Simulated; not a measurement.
## TiC: 6 runs along one coordinate

System: TiC (I4/mmm, 2 atoms in the cell).
Method: DFT PBEsol, scalar-relativistic, plane waves, PAW, no spin polarisation.

The 6 runs differ only in the geometry, by a strain of the cell at fixed fractional positions. Against run 4, the strain is εzz = η. The structure derives from an entry of the Crystallography Open Database.

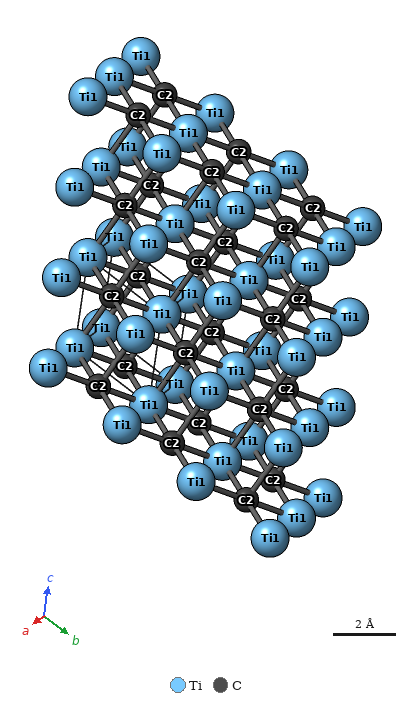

Figure 1. The structure of run 4 (ball-and-stick view of the reduced cell, repeated 2 × 3 × 3, seen slightly off an axis; atoms are numbered from 1 in the order of the input).

**Input of run 4**
```yaml
crystal:
  lattice:
    - [0.0, 2.164, 2.2181]
    - [2.164, 0.0, 2.2181]
    - [2.164, 2.164, 0.0]
  atoms:
    - { symbol: Ti, position: [0.0, 0.0, 0.0] }
    - { symbol: C, position: [0.5, 0.5, 0.5] }
basis:
  ecutwfc: 420
kpoints:
  mp_grid: { grid: [18, 18, 18] }
hamiltonian:
  xc: pbesol
scf:
  occupations: { method: gaussian, width: 0.15 }
output:
  forces: true
  stress: true
  eigenvalues: true
```

Command:
```bash
dft run input.yaml --threads 1 --pin off --max-ram 1228MiB --backend cpu --events-out ev --progress --plain --runs-dir out
```

Run 3 differs from it as follows:
```diff
-    - [0.0, 2.164, 2.2181]
-    - [2.164, 0.0, 2.2181]
+    - [0.0, 2.164, 2.0558]
+    - [2.164, 0.0, 2.0558]
```

**Results, with one run withheld**

```tsv
run	strain parameter η (%)	free energy per atom, from the lowest run given (meV)	pressure (GPa)
1	−12.1951	175.19	32.08
2	−9.7561	70.94	19.43
3	−7.3171	?	?
4	0.0000	0.00	−11.56
5	4.8780	77.36	−19.14
6	7.3171	128.70	−21.67
```

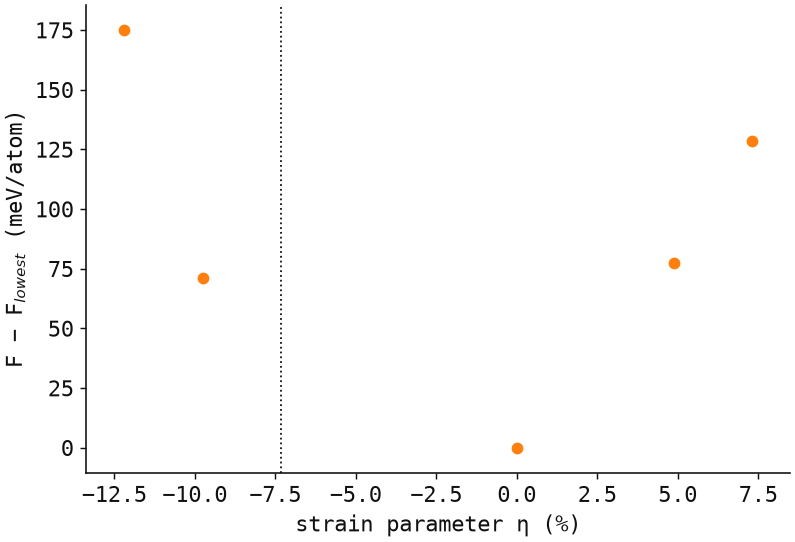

Figure 2. Free energy per atom of the runs given; the dotted line marks run 3.

Estimate the energy of run 3 from the others.

A cubic polynomial in the coordinate, fitted to the 5 runs given, misses them by at most 1.96 meV per atom. With x = η + 1.9512, it reads F = −19.01 + 5.9653 x + 1.7119 x² − 0.069846 x³ (meV per atom). At run 3 it gives 9.06 meV per atom, and the run itself gives 9.76. The fit has its minimum at η = −3.5392 %.

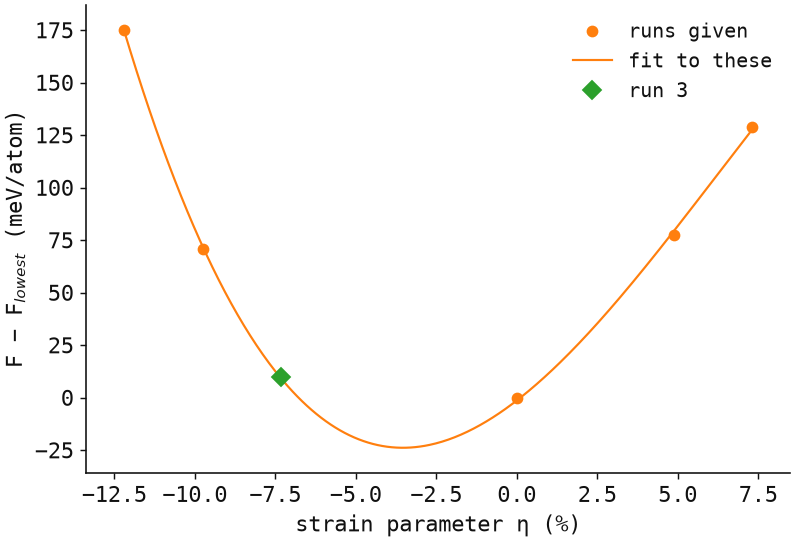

Figure 3. The fit and the withheld run.

**Output, shortened to warnings, some set-up lines, iterations and results (run 3)**
```
Basis set: ecut = 420 eV, 371 PW (Γ), exchange–correlation on 40×40×48 points (8 copies of the dense FFT grid, shifted against one another)
Symmetry: 16 space group operations
k-points: 480 of 5832
Initial density: superposition of atomic densities (neutral atoms: chi_scale 0, normalization atom), corrected by the library's trained network
[...]
SCF iter   1: F=—  HF=-2722.360727 eV  |F-HF|=—  |Δ(HF+E_count)|=         —  Δρ=1.07e-2  dr2=2.45e-2  ethr=1.77e-3  ⟨swp⟩=4.3  Hψ=28614  notcnv=0
SCF iter   2: F=—  HF=-2722.357030 eV  |F-HF|=—  |Δ(HF+E_count)|=   3.70e-3  Δρ=7.15e-3  dr2=1.20e-2  ethr=1.53e-4  ⟨swp⟩=1.0  Hψ=9600  notcnv=0
SCF iter   3: F=—  HF=-2722.354580 eV  |F-HF|=—  |Δ(HF+E_count)|=   2.45e-3  Δρ=6.55e-4  dr2=5.40e-5  ethr=7.50e-5  ⟨swp⟩=2.1  Hψ=7185  notcnv=0
SCF iter   4: F=—  HF=-2722.354563 eV  |F-HF|=—  |Δ(HF+E_count)|=   1.66e-5  Δρ=1.17e-4  dr2=1.07e-6  ethr=3.37e-7  ⟨swp⟩=3.0  Hψ=9656  notcnv=0
SCF iter   5: F=-2722.354564 eV  HF=-2722.354564 eV  |F-HF|=2.65e-9  |Δ(HF+E_count)|=   6.61e-7  Δρ=6.19e-6  dr2=4.97e-9  ethr=6.71e-9  ⟨swp⟩=2.3  Hψ=7167  notcnv=0
SCF iter   6: F=-2722.354564 eV  HF=-2722.354564 eV  |F-HF|=2.41e-11  |Δ(HF+E_count)|=  8.36e-10  Δρ=7.23e-7  dr2=6.42e-11  ethr=3.11e-11  ⟨swp⟩=1.6  Hψ=17783  notcnv=0
SCF 1 converged in 6 iterations: F = -2722.354564 eV  dr2 = 6.42e-11
SCF converged after 6 iterations
Free energy (F): -2722.354564 eV
Harris-Foulkes:  -2722.354564 eV  (|F-HF|=2.41e-11)
Internal energy: -2722.351391 eV  (E = F + TS)
E sigma→0 (E₀):  -2722.352978 eV
Entropy (-TS):   -0.003172 eV (-1.586 meV/atom)
Fermi energy:    15.529083 eV
--- Per-component energies (eV) ---
  E_band       = -95.924507
  E_kinetic    = 365.264365
  E_local      = -745.159576  (includes V_loc(G=0)·N_el)
  E_nonlocal   = 33.603145
  E_hartree    = 305.330586
  E_xc         = -147.307383
  E_vxc        = -184.720721  (∫ρ·V_xc dr)
  E_paw        = -1116.660022  (= ΣΔE_a)
  E_vpaw       = -175.573008  (= ΣTr[D̂ρ^β])
  E_aug_tail   = 0.000138  (compensation charges beyond the density's cutoff)
  E_ewald      = -1417.583129
  E_core_change = 0.160485  (= ΣΔE_core)
  E_smearing   = -0.003172  (= −TS)
  E_closure    = -0.000000  (closes the sum)
  Σ components = -2722.354564   (vs F -2722.354564, Δ=0.00e0)
--- Forces (eV/Å), atoms counted from 1 ---
  atom   1  Ti    -0.00000000     0.00000000     0.00000000
  atom   2  C      0.00000000     0.00000000     0.00000000
  max |Σ_I F_I| component: 2.37e-30 eV/Å
--- Stress (GPa, compression-positive) ---
        0.050330       0.000000       0.000000
        0.000000       0.050330      -0.000000
        0.000000       0.000000      27.090475
  P = ⅓ Tr σ = 9.0637 GPa (90.637 kbar)
```

Timing: 6 timed runs behind this (PBEsol single point; inputs of 2 atoms) took 5.5 to 7.7 s of wall time each (median 6.4 s), on one thread (processor not recorded). The program was a development build.
